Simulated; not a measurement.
# Single-point calculation of MgO (part 2 of 2)

MgO (interface cell, 42 atoms in the cell); DFT, PBE, plane waves, PAW, spin-polarised; cutoff 420 eV, 8×8×1 k-mesh, Gaussian smearing of 0.05 eV, collinear spins. The structure derives from an entry of the Crystallography Open Database. Some settings of this run were made unusual or wrong on purpose.

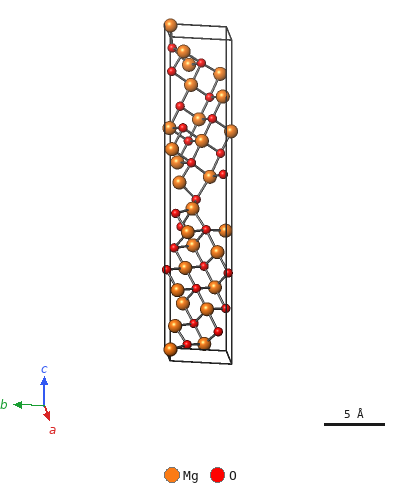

**Figure 1.** The input geometry (ball-and-stick view of the cell of the calculation, seen at an oblique angle).

**Output, continued**
```
--- Forces (eV/Å), atoms counted from 1 ---
  atom   1  Mg    -0.00016608    -0.00166302    -0.00388773
  atom   2  Mg    -0.00004779     0.00130512     0.00013072
  atom   3  Mg     0.00036163    -0.00136572    -0.00249637
  atom   4  O      0.00000870     0.00179359    -0.00371815
  atom   5  O      0.00020346    -0.00075039     0.00250487
  atom   6  O     -0.00027476    -0.00121033     0.00314282
  atom   7  Mg     0.00043867    -0.00150162     0.00026875
  atom   8  Mg    -0.00012879    -0.00153778    -0.00274127
  atom   9  Mg    -0.00031935     0.00171874     0.00529372
  atom  10  O      0.00037706     0.00061652    -0.00038385
  atom  11  O      0.00031298     0.00028850     0.00095803
  atom  12  O      0.00014603    -0.00331525     0.00494013
  atom  13  Mg     0.00050701     0.00001755    -0.00126285
  atom  14  Mg     0.00027043     0.00111324    -0.00442654
  atom  15  O      0.00033134     0.00102496     0.00101948
  atom  16  O      0.00032428    -0.00174532     0.00173110
  atom  17  O      0.00044290    -0.00200177     0.00283612
  atom  18  Mg    -0.00008337    -0.00093218     0.00031222
  atom  19  Mg     0.00045829     0.00097761    -0.00055291
  atom  20  Mg    -0.00016844     0.00134387    -0.00270088
  atom  21  O     -0.00044926     0.00046343    -0.00086109
  atom  22  O      0.00027482     0.00069681    -0.00465152
  atom  23  O     -0.00018821     0.00061440    -0.00091658
  atom  24  O     -0.00014844     0.00004673    -0.00104174
  atom  25  Mg    -0.00022321     0.00263132     0.00178063
  atom  26  Mg    -0.00043880    -0.00095978    -0.00226646
  atom  27  Mg    -0.00052393     0.00191966     0.00314188
  atom  28  O     -0.00015676     0.00129865     0.00182471
  atom  29  O     -0.00044378    -0.00085481     0.00081635
  atom  30  O     -0.00015641    -0.00050652    -0.00368134
  atom  31  Mg    -0.00046687     0.00039864     0.00021507
  atom  32  Mg     0.00028855    -0.00061599     0.00245247
  atom  33  O     -0.00038506     0.00085186    -0.00205227
  atom  34  O      0.00026335     0.00022553    -0.00098974
  atom  35  Mg    -0.00009016     0.00131627    -0.00131316
  atom  36  Mg    -0.00030481     0.00016797     0.00204318
  atom  37  Mg    -0.00009226     0.00107206    -0.00357161
  atom  38  O      0.00034502    -0.00039704     0.00636104
  atom  39  O      0.00036806     0.00054412     0.00044909
  atom  40  O     -0.00046567    -0.00123442     0.00150493
  atom  41  Mg    -0.00003689     0.00075615     0.00158925
  atom  42  Mg     0.00003656    -0.00261176    -0.00179823
  max |Σ_I F_I| component: 2.28e-6 eV/Å
--- Stress (GPa, compression-positive) ---
       -4.088555      -0.000174      -0.000274
       -0.000174       1.685210      -0.780110
       -0.000274      -0.780111       0.060154
  P = ⅓ Tr σ = -0.7811 GPa (-7.811 kbar)
--- Band table (eV; the first three rows and the last of 68) ---
  k-point 0 ↑: bands = ["-66.6320", "-66.6300", "-66.6021", "-66.5270", "-66.5245", "-66.4061", "-66.4027", "-66.3571", "-66.3541", "-66.3514", "-66.3508", "-65.2153", "-65.2150", "-65.0374", "-65.0322", "-64.7820", "-64.7801", "-64.7676", "-64.7628", "-64.7621", "-64.7601", "-33.4231", "-33.4159", "-33.3968", "-33.3904", "-33.3693", "-33.3623", "-33.3601", "-33.3580", "-33.3354", "-33.3013", "-33.2826", "-33.2810", "-33.2740", "-33.2698", "-33.2676", "-33.2400", "-33.2366", "-33.2128", "-33.2075",
      "-33.1591", "-33.1566", "-33.1177", "-33.1150", "-33.1088", "-33.1056", "-33.0940", "-33.0920", "-33.0919", "-33.0887", "-33.0736", "-33.0697", "-33.0393", "-33.0342", "-32.0368", "-32.0364", "-31.9725", "-31.9720", "-31.9090", "-31.9087", "-31.8156", "-31.8101", "-31.7926", "-31.7875", "-31.7605", "-31.7557", "-31.5694", "-31.5612", "-31.5561", "-31.5504", "-31.5365", "-31.5322", "-31.5308", "-31.5289", "-31.5279", "-31.5176", "-31.5114", "-31.5093", "-31.5089", "-31.5051",
      "-31.5034", "-31.5016", "-31.4978", "-31.4974", "-11.1550", "-10.8619", "-10.5042", "-10.1935", "-9.9881", "-9.9556", "-9.8831", "-9.8142", "-9.4350", "-9.3808", "-9.3610", "-9.2362", "-8.9501", "-8.6248", "-8.4514", "-8.3215", "-8.2221", "-8.1824", "-8.1051", "-8.0646", "-8.0188", "1.5109", "1.9272", "2.2928", "2.4706", "2.4836", "2.8349", "2.9691", "3.2481", "3.2784", "3.5745", "3.5805", "3.6367", "3.9468", "4.0583", "4.0623",
      "4.1918", "4.2906", "4.3905", "4.5833", "4.5900", "4.7948", "4.8905", "4.9031", "4.9229", "5.0029", "5.0718", "5.0792", "5.2362", "5.2370", "5.2379", "5.2846", "5.3441", "5.4042", "5.4222", "5.6214", "5.6250", "5.7438", "5.8267", "5.8811", "5.9134", "5.9142", "5.9285", "6.1639", "6.4049", "6.4644", "6.5911", "6.6234", "6.6567", "6.6760", "6.6997", "6.7844", "6.8178", "6.8288", "6.8352", "6.8696",
      "6.9585", "7.0472", "7.1385", "7.3151", "7.3208", "7.3893", "7.5476", "7.5698", "9.7439", "9.9451", "11.1378", "12.0895", "12.3342", "13.0901", "13.0959", "13.7151", "13.9370", "14.1649", "14.5491", "14.8855", "15.0258", "15.4323", "15.6215", "15.6612", "15.7167", "16.0794", "16.1216", "16.3389", "16.5286", "16.9570", "17.1358", "17.2164", "17.2860", "17.5060", "17.5723", "17.6549", "17.8501", "17.9408", "18.1900", "18.2100",
      "18.3123", "18.4059", "18.4679", "18.7364", "18.9037", "19.1092", "19.1570", "19.3158", "19.3392", "19.5544", "19.6945", "19.7868", "19.8491", "19.9398"]
  k-point 1 ↑: bands = ["-66.6320", "-66.6300", "-66.6021", "-66.5270", "-66.5245", "-66.4060", "-66.4027", "-66.3571", "-66.3541", "-66.3514", "-66.3508", "-65.2153", "-65.2150", "-65.0374", "-65.0322", "-64.7820", "-64.7801", "-64.7674", "-64.7629", "-64.7623", "-64.7601", "-33.4234", "-33.4161", "-33.3960", "-33.3900", "-33.3695", "-33.3623", "-33.3602", "-33.3580", "-33.3355", "-33.3007", "-33.2839", "-33.2809", "-33.2739", "-33.2697", "-33.2676", "-33.2401", "-33.2368", "-33.2124", "-33.2071",
      "-33.1588", "-33.1562", "-33.1184", "-33.1157", "-33.1090", "-33.1058", "-33.0940", "-33.0919", "-33.0918", "-33.0885", "-33.0736", "-33.0697", "-33.0393", "-33.0342", "-32.0369", "-32.0365", "-31.9719", "-31.9714", "-31.9090", "-31.9087", "-31.8159", "-31.8105", "-31.7928", "-31.7877", "-31.7605", "-31.7556", "-31.5676", "-31.5611", "-31.5580", "-31.5484", "-31.5400", "-31.5310", "-31.5292", "-31.5291", "-31.5277", "-31.5174", "-31.5112", "-31.5110", "-31.5069", "-31.5068",
      "-31.5027", "-31.5015", "-31.4991", "-31.4974", "-11.1169", "-10.8279", "-10.4763", "-10.1746", "-10.0429", "-9.9558", "-9.9208", "-9.8256", "-9.4145", "-9.3973", "-9.3640", "-9.2071", "-8.9245", "-8.6098", "-8.4471", "-8.3223", "-8.2770", "-8.2272", "-8.1415", "-8.0736", "-8.0173", "1.6296", "2.0082", "2.1185", "2.4091", "2.5035", "2.6321", "3.1713", "3.2852", "3.3795", "3.6251", "3.6793", "3.7339", "3.8866", "3.9868", "4.0633",
      "4.0820", "4.2397", "4.4023", "4.5945", "4.6857", "4.7852", "4.8207", "4.9110", "4.9814", "5.0239", "5.0261", "5.1421", "5.1666", "5.2124", "5.2988", "5.3089", "5.3719", "5.4117", "5.5132", "5.5704", "5.6211", "5.7057", "5.7723", "5.8669", "5.8783", "5.9075", "6.0402", "6.1350", "6.3465", "6.5077", "6.5676", "6.5721", "6.6399", "6.7143", "6.7378", "6.7760", "6.7840", "6.8531", "6.8840", "6.9085",
      "6.9890", "7.0457", "7.0821", "7.2239", "7.3053", "7.3709", "7.4824", "7.5315", "9.9466", "10.0987", "11.3052", "12.2102", "12.4982", "13.0730", "13.1797", "13.6204", "13.9527", "14.1511", "14.3765", "14.9030", "14.9816", "15.2020", "15.5072", "15.5987", "15.8184", "15.9380", "16.0236", "16.3190", "16.4924", "16.7761", "16.9962", "17.1201", "17.3361", "17.3899", "17.4915", "17.5231", "17.8613", "17.9399", "18.0055", "18.1403",
      "18.2226", "18.3781", "18.6053", "18.6704", "18.8269", "19.0556", "19.1563", "19.3767", "19.4347", "19.4689", "19.6484", "19.7036", "19.7911", "19.9230"]
  k-point 2 ↑: bands = ["-66.6320", "-66.6300", "-66.6021", "-66.5270", "-66.5245", "-66.4060", "-66.4027", "-66.3571", "-66.3542", "-66.3514", "-66.3508", "-65.2153", "-65.2149", "-65.0374", "-65.0322", "-64.7819", "-64.7800", "-64.7669", "-64.7632", "-64.7625", "-64.7603", "-33.4240", "-33.4165", "-33.3941", "-33.3892", "-33.3699", "-33.3622", "-33.3603", "-33.3581", "-33.3356", "-33.2993", "-33.2871", "-33.2807", "-33.2736", "-33.2696", "-33.2676", "-33.2405", "-33.2373", "-33.2113", "-33.2060",
      "-33.1580", "-33.1553", "-33.1202", "-33.1174", "-33.1095", "-33.1063", "-33.0939", "-33.0918", "-33.0914", "-33.0880", "-33.0736", "-33.0697", "-33.0393", "-33.0341", "-32.0370", "-32.0367", "-31.9705", "-31.9700", "-31.9091", "-31.9088", "-31.8167", "-31.8112", "-31.7933", "-31.7882", "-31.7604", "-31.7556", "-31.5650", "-31.5608", "-31.5579", "-31.5456", "-31.5441", "-31.5314", "-31.5308", "-31.5294", "-31.5222", "-31.5185", "-31.5128", "-31.5118", "-31.5076", "-31.5046",
      "-31.5046", "-31.5014", "-31.5004", "-31.4973", "-11.0063", "-10.7300", "-10.3971", "-10.1912", "-10.1214", "-10.0418", "-9.9489", "-9.8650", "-9.4476", "-9.4433", "-9.2739", "-9.1167", "-8.8517", "-8.5712", "-8.4398", "-8.4296", "-8.3464", "-8.3135", "-8.2283", "-8.1040", "-8.0272", "1.8571", "1.9653", "2.1844", "2.2801", "2.4518", "2.5916", "2.9895", "3.4785", "3.5492", "3.7092", "3.8090", "3.8714", "3.9280", "3.9741", "4.0584",
      "4.1258", "4.2763", "4.3508", "4.5187", "4.6561", "4.6972", "4.8689", "4.9113", "4.9323", "4.9669", "5.0623", "5.1366", "5.1551", "5.2186", "5.2794", "5.3264", "5.3614", "5.4354", "5.4705", "5.6059", "5.6541", "5.7303", "5.7587", "5.8708", "5.8909", "5.9113", "6.0407", "6.2537", "6.3658", "6.4219", "6.4956", "6.5030", "6.6617", "6.6771", "6.7858", "6.7886", "6.8238", "6.8569", "6.8871", "6.8873",
      "6.9550", "7.0395", "7.0723", "7.1291", "7.2758", "7.3125", "7.4456", "7.4839", "10.4021", "10.4801", "11.7494", "12.4971", "12.7593", "12.9765", "13.4097", "13.5074", "13.9687", "14.1201", "14.1912", "14.7333", "14.9028", "14.9949", "15.3005", "15.4531", "15.5674", "15.7132", "15.9087", "16.0833", "16.2912", "16.4189", "16.7323", "16.9188", "17.0308", "17.2290", "17.3251", "17.4947", "17.5983", "17.7094", "17.9287", "18.0502",
      "18.1312", "18.2961", "18.5003", "18.6828", "18.8502", "18.9674", "19.1468", "19.1617", "19.3754", "19.5374", "19.5946", "19.6354", "19.6652", "19.9406"]
  k-point 33 ↓: bands = ["-66.6293", "-66.6274", "-66.5997", "-66.5238", "-66.5228", "-66.4034", "-66.4000", "-66.3546", "-66.3515", "-66.3492", "-66.3485", "-65.2127", "-65.2124", "-65.0349", "-65.0297", "-64.7792", "-64.7773", "-64.7627", "-64.7614", "-64.7608", "-64.7586", "-33.4167", "-33.4117", "-33.4062", "-33.4003", "-33.3844", "-33.3809", "-33.3705", "-33.3680", "-33.3578", "-33.3118", "-33.3075", "-33.2847", "-33.2823", "-33.2756", "-33.2743", "-33.2370", "-33.2338", "-33.2074", "-33.2019",
      "-33.1546", "-33.1517", "-33.1420", "-33.1388", "-33.1356", "-33.1324", "-33.1129", "-33.1099", "-33.0908", "-33.0889", "-33.0740", "-33.0719", "-33.0700", "-33.0669", "-32.0328", "-32.0324", "-31.9629", "-31.9624", "-31.9506", "-31.9503", "-31.8132", "-31.8076", "-31.7987", "-31.7939", "-31.7874", "-31.7823", "-31.5747", "-31.5721", "-31.5619", "-31.5599", "-31.5522", "-31.5503", "-31.5413", "-31.5382", "-31.5270", "-31.5257", "-31.5238", "-31.5222", "-31.5208", "-31.5160",
      "-31.5135", "-31.5084", "-31.5080", "-31.5047", "-10.0422", "-10.0324", "-9.9723", "-9.8703", "-9.8201", "-9.8079", "-9.7148", "-9.7090", "-9.1617", "-9.1611", "-8.3599", "-8.3562", "-8.2510", "-8.2228", "-8.1780", "-8.1702", "-8.0640", "-8.0058", "-7.9993", "-7.9567", "-7.9558", "1.5381", "1.9817", "2.0549", "2.2198", "2.3033", "2.3769", "2.4201", "2.4754", "2.7505", "2.7957", "3.2553", "3.5262", "3.6308", "3.6522", "3.7629",
      "3.8576", "3.8837", "3.9402", "4.0008", "4.0164", "4.0722", "4.1010", "4.1140", "4.2509", "4.2535", "4.2808", "4.3937", "4.4550", "4.5053", "4.5109", "4.5756", "4.7357", "4.8476", "4.8670", "4.9426", "5.0112", "5.0907", "5.0924", "5.1857", "5.2658", "5.3263", "5.5355", "5.5637", "5.6423", "5.6907", "5.8451", "5.8981", "6.0892", "6.1321", "6.2063", "6.2303", "6.3165", "6.4280", "6.4383", "6.5288",
      "6.5484", "6.6970", "6.7618", "6.8901", "6.8944", "6.9947", "7.0833", "7.1045", "12.5064", "12.5241", "13.7816", "14.0244", "14.2918", "14.3082", "14.3894", "14.9337", "15.2177", "15.4646", "15.5283", "15.6533", "15.7413", "15.8248", "15.9188", "16.0777", "16.1684", "16.4281", "16.6971", "16.7022", "16.8340", "16.9991", "17.0325", "17.0377", "17.2603", "17.3332", "17.3539", "17.4199", "17.4485", "17.4886", "17.5522", "17.6785",
      "17.7942", "17.8433", "17.8696", "18.2281", "18.3249", "18.3325", "18.5155", "18.6035", "18.6280", "18.7199", "18.7812", "18.9259", "19.0786", "19.1191"]
```

Cost: the run behind this (42 atoms in its input) needed 3.1 min of wall time on 4 threads of Intel Xeon 6975P-C (Granite Rapids), with a peak memory of 4.9 GiB. Launch command: `dft run input.yaml --threads 4 --pin off --max-ram 12288MiB --backend cpu --events-out ev --progress --plain --runs-dir out`. The host was shared, so the time is rough. The program was a development build.
